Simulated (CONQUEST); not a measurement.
## ScF$_{3}$: 7 runs along one coordinate

System: ScF$_{3}$ (Pm-3m, 4 atoms in the cell).
Method: Kohn-Sham DFT of a periodic cell, PBE, PseudoDojo NC PBE, no spin polarisation (CONQUEST 1.3).

The 7 runs differ only in the geometry, by an even scaling of the cell at fixed fractional positions. The structure derives from an entry of the Crystallography Open Database.

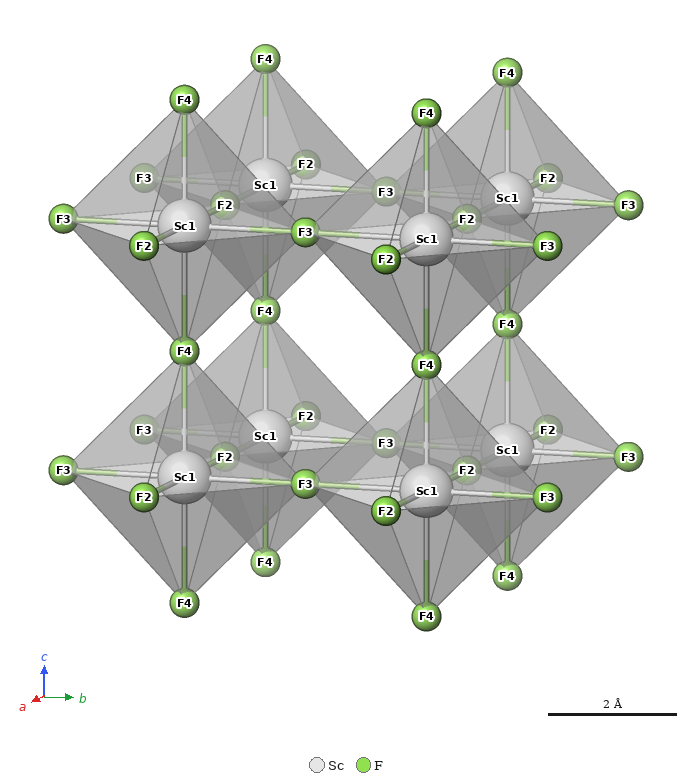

Figure 1. The structure of run 4 (polyhedral view of the cell of the calculation, seen slightly off an axis; polyhedra are completed across the faces of the cell; atoms are numbered from 1 in the order of the input).

### Input of run 4
```
IO.Title ScF3
IO.Coordinates coords.dat
IO.FractionalAtomicCoords T
IO.Iprint 2
IO.Iprint_init 1
General.NumberOfSpecies 2
General.PseudopotentialType hamann
AtomMove.TypeOfRun static
AtomMove.FullStress T
Grid.PointsAlongX 48
Grid.PointsAlongY 48
Grid.PointsAlongZ 48
DM.SolutionMethod diagon
Diag.MPMesh T
Diag.GammaCentred T
Diag.MPMeshX 7
Diag.MPMeshY 7
Diag.MPMeshZ 7
Diag.kT 0.00183747
minE.SCTolerance 1e-6
SC.MaxIters 100
IO.AtomChargeOutput T
%block ChemicalSpeciesLabel
1 44.960 Sc
2 19.000 F
%endblock
```

Command:
```bash
Conquest
```

Lattice vectors (Å) and fractional positions of run 4:
```
   4.012450    0.000000    0.000000
   0.000000    4.012450    0.000000
   0.000000    0.000000    4.012450
Sc  0.000000  0.000000  0.000000
F   0.500000  0.000000  0.000000
F   0.000000  0.500000  0.000000
F   0.000000  0.000000  0.500000
```

Run 5 has the same physical settings and fractional positions; its lattice vectors (Å) are:
```
   4.039023    0.000000    0.000000
   0.000000    4.039023    0.000000
   0.000000    0.000000    4.039023
```

### Results, with one run withheld

```csv
run,volume per atom (Å³),"free energy per atom, from the lowest run given (meV)",pressure (GPa),gap on the mesh (eV)
1,15.181,37.18,10.14,6.29
2,15.504,20.07,6.72,6.16
3,15.827,9.27,4.25,6.04
4,16.150,2.45,3.06,5.93
5,16.473,?,?,?
6,16.796,0.00,−1.64,5.70
7,17.119,5.22,−3.55,5.59
```

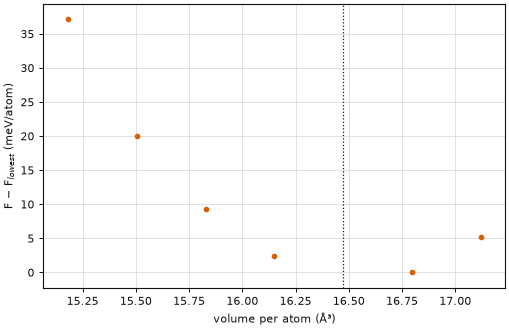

Figure 2. Free energy per atom of the runs given; the dotted line marks run 5.

Estimate the energy of run 5 from the others.

A cubic polynomial in V^(−2/3) (the Birch–Murnaghan form), fitted to the 6 runs given, misses them by at most 0.49 meV per atom. With x = V^(−2/3) − 0.15702 Å⁻², it reads F = 3.4061 + 2767.5 x + 4.5916e+05 x² − 1.1037e+06 x³ (meV per atom). At run 5 it gives −0.65 meV per atom, and the run itself gives −1.04. The slope of the fit gives a pressure −dF/dV of 0.40 GPa there, and the run prints 0.53 GPa. The two needn't agree exactly: the fit is approximate, and the printed stress carries an error of its own. The fit has its minimum at 16.541 Å³ per atom, where V d²F/dV² gives 95.8 GPa: the bulk modulus at this level, since symmetry fixes the shape and the positions. The gap on the mesh goes, without turning, from 6.29 eV in run 1 to 5.59 eV in run 7; run 5 has 5.81 eV. These are gaps of this functional on this mesh, which can miss the band edges; they aren't the measured gap.

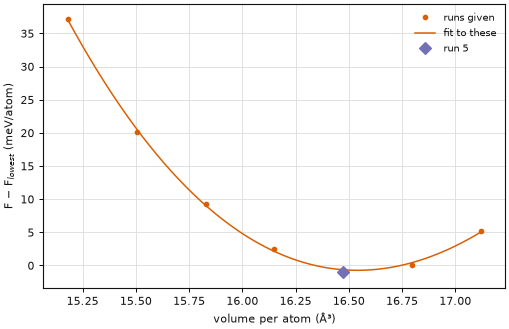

Figure 3. The fit and the withheld run.

### Some lines of the output (run 5)
```
[...]
      Using Fermi-Dirac smearing
          DFT Total Energy                 :      -122.509870425434954 Ha
          DFT Total Energy                 :      -122.610714630691518 Ha
          DFT Total Energy                 :      -122.633552077181818 Ha
          DFT Total Energy                 :      -122.632889688527754 Ha
          DFT Total Energy                 :      -122.633439627408222 Ha
          DFT Total Energy                 :      -122.633657496145844 Ha
          DFT Total Energy                 :      -122.633658538371236 Ha
          DFT Total Energy                 :      -122.633658562685966 Ha
      |* DFT total energy        =      -122.633658562685966 Ha
    force: Average pressure:      0.53008790 GPa
```

Notes: Points of doubt noted for this run: small atomic basis. With a small basis of atomic orbitals these values can differ much from converged plane-wave results.

Cost: 7 timed runs behind this (PBE equation of state) needed 25 to 31 s of wall time each (median 28 s), on one thread of AMD EPYC 9R45 (Zen 5). The hosts were shared, so the times are rough.
